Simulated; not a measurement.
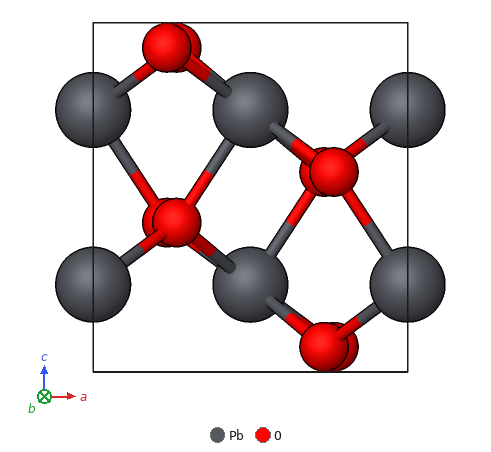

View along the b axis, drawn as a ball-and-stick model. Atoms at the boundary of the conventional unit cell (the box) are drawn once for each face, edge or corner they touch.

Lattice parameters: a = 4.947 Å, b = 5.951 Å, c = 5.497 Å, α = 90.00°, β = 90.00°, γ = 90.00°.

Counted as bonded: O–Pb up to 2.68 Å (cut-off distances).

The composition is PbO2.

Question: What lies around O?

Answer: Three Pb at about 2.1 to 2.2 Å.

Question: Is the bonded network molecular, chain-like, layered or three-dimensional?

Answer: The bonds build a three-dimensional framework.

Starting structure: a structure as deposited in the Crystallography Open Database. The atoms were relaxed in a fixed cell with DFT, r2SCAN, plane-wave PAW, scalar-relativistic.

Timing: the run behind this (12 atoms in its input) took 7.4 min of wall time on one thread of Arm Neoverse V2, with a peak memory of 1.4 GiB. The host was shared, and the program was a development build.
